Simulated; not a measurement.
LiMg: several calculations on one system

**1. Relaxation**

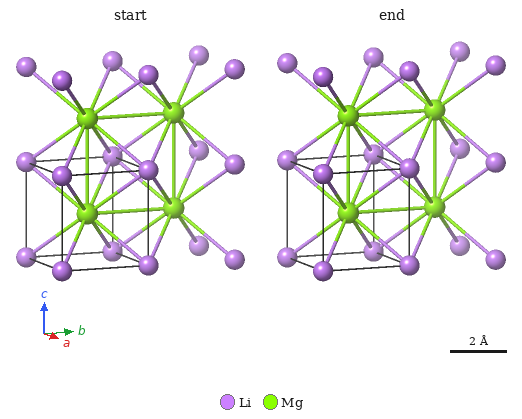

The structure of solid LiMg (set up in P4/mmm) before (left) and after (right) a relaxation, at one scale.

A ball-and-stick model of the cell of the calculation, repeated 1 × 2 × 2 with one cell outlined, seen from a free direction.

Case: biaxial strain in the a-b plane of -2.0 %; c and atoms relaxed.

The calculation used DFT PBE, scalar-relativistic, plane waves, PAW. (plane-wave cutoff 420 eV; k-point mesh 12 × 12 × 12; occupations gaussian; smearing width 0.1 eV; no spin polarisation; cell relaxed at fixed a, b, gamma; force threshold 0.008 eV/Å; at most 40 steps)

Summarise the run.

Answer. The atoms keep their places relative to the cell (all moves are under 0.005 Å). The drawn cell changes as follows: a = b unchanged at 3.363 Å, c 3.472 → 3.540 Å (+2.0 %); the volume changes by +2.0 %. Some distances before and after: Mg–Mg 3.472 → 3.540 Å, Li–Mg 2.944 → 2.964 Å. The space group stays P4/mmm (No. 123). Over 2 accepted moves (3 points after the start) the energy falls by 0.7 meV per atom. All forces vanish by symmetry, so only the cell relaxes. Pressure: 0.80 GPa at the start and 0.27 GPa at the end. At 1 point the geometry stayed and the basis and grid were re-selected for the new cell (energy shift of less than 0.05 meV per atom at most each time).

**2. Relaxation**

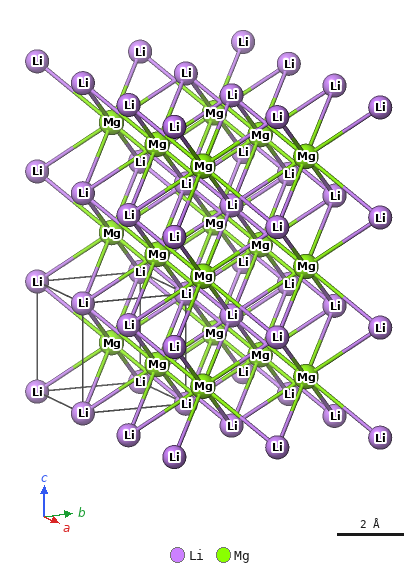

Starting structure of solid LiMg (set up in Pm-3m). A ball-and-stick model of the cell of the calculation, repeated 3 × 2 × 3 with one cell outlined, seen slightly off an axis.

Method: DFT PBE, scalar-relativistic, plane waves, PAW.

Input
```yaml
crystal:
  lattice:
    - [3.415326, 0.0, 0.0]
    - [0.0, 3.415326, 0.0]
    - [0.0, 0.0, 3.415326]
  atoms:
    - { symbol: Li, position: [0.0, 0.0, 0.0] }
    - { symbol: Mg, position: [0.5, 0.5, 0.5] }
basis:
  ecutwfc: 420
kpoints:
  mp_grid: { grid: [12, 12, 12] }
hamiltonian:
  xc: pbe
scf:
  occupations: { method: gaussian, width: 0.1 }
output:
  forces: true
  stress: true
  eigenvalues: true
relax:
  adjacent_minimum: "off"
  f_tol: 0.005
  max_steps: 80
  cell: { stress_tol: 0.05 }
```

> Where does the relaxation end?

Over 1 accepted move (2 points after the start) the energy falls by 0.3 meV per atom. All forces vanish by symmetry, so only the cell relaxes. Pressure: 0.38 GPa at the start and 0.01 GPa at the end. At 1 point the geometry stayed and the basis and grid were re-selected for the new cell (energy shift of less than 0.05 meV per atom at most each time). The atoms keep their places relative to the cell (all moves are under 0.005 Å). Cell: a = b = c 3.415 → 3.431 Å (+0.5 %). Volume +1.4 %. Near-neighbour distances that change, for instance: Li1–Mg2 2.958 → 2.972 Å.

Step by step:

| step | E − E(0), meV/atom | pressure, GPa | volume, Å³/atom | note |
| --- | --- | --- | --- | --- |
| 0 | 0.00 | 0.38 | 19.919 |  |
| 1 | -0.34 | 0.01 | 20.199 |  |
| 2 | -0.34 | 0.01 | 20.199 | same geometry, new basis |

**3. Series**

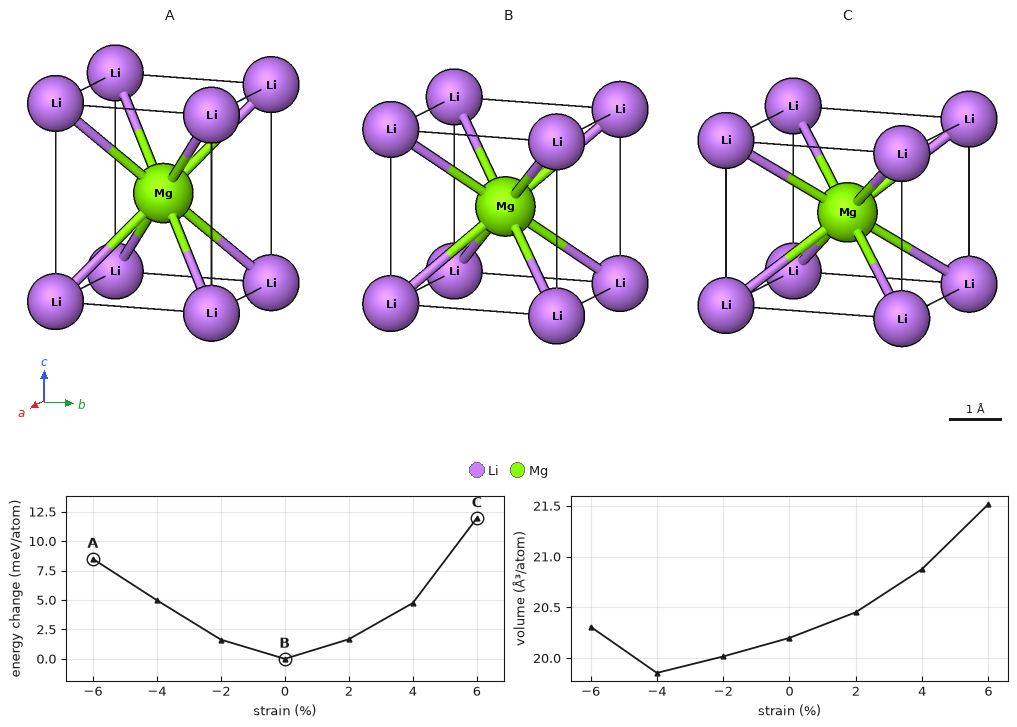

Members of a series of calculations on a crystal of LiMg (set up in Pm-3m), marked on the first curve. The picture is a ball-and-stick view of the cell of the calculation, seen slightly off an axis.

Level of theory: DFT PBE, scalar-relativistic, plane waves, PAW. (plane-wave cutoff 420 eV; k-point mesh 12 × 12 × 12; occupations gaussian; smearing width 0.1 eV; no spin polarisation)

> Describe the series.

Biaxial strain in the a–b plane, c and atoms relaxed. A (strain −6.0 %): energy change 8.5 meV/atom, volume 20.31 Å³ per atom. B (strain 0.0 %): energy change 0.0 meV/atom, volume 20.20 Å³ per atom. C (strain 6.0 %): energy change 11.9 meV/atom, volume 21.52 Å³ per atom. The rest compares A with C. The drawn cell changes as follows: a = b 3.225 → 3.637 Å (+12.8 %), c 3.905 → 3.253 Å (−16.7 %); the volume changes by +5.9 %. Some distances before and after: Mg–Mg 3.905 → 3.253 Å, Mg–Mg 3.225 → 3.637 Å, Li–Mg 3.002 → 3.043 Å.

Wall times with 2 atoms in the input, where recorded: PBE single point, 1.1 s on one thread; PBE cell relaxation (7 runs), 1.8 to 17 s each on 1 to 2 threads. They ran on Intel Xeon 6975P-C (Granite Rapids), where recorded. The times give a sense of scale, and aren't a controlled comparison. Some hosts were shared with other jobs. The program was a development build.
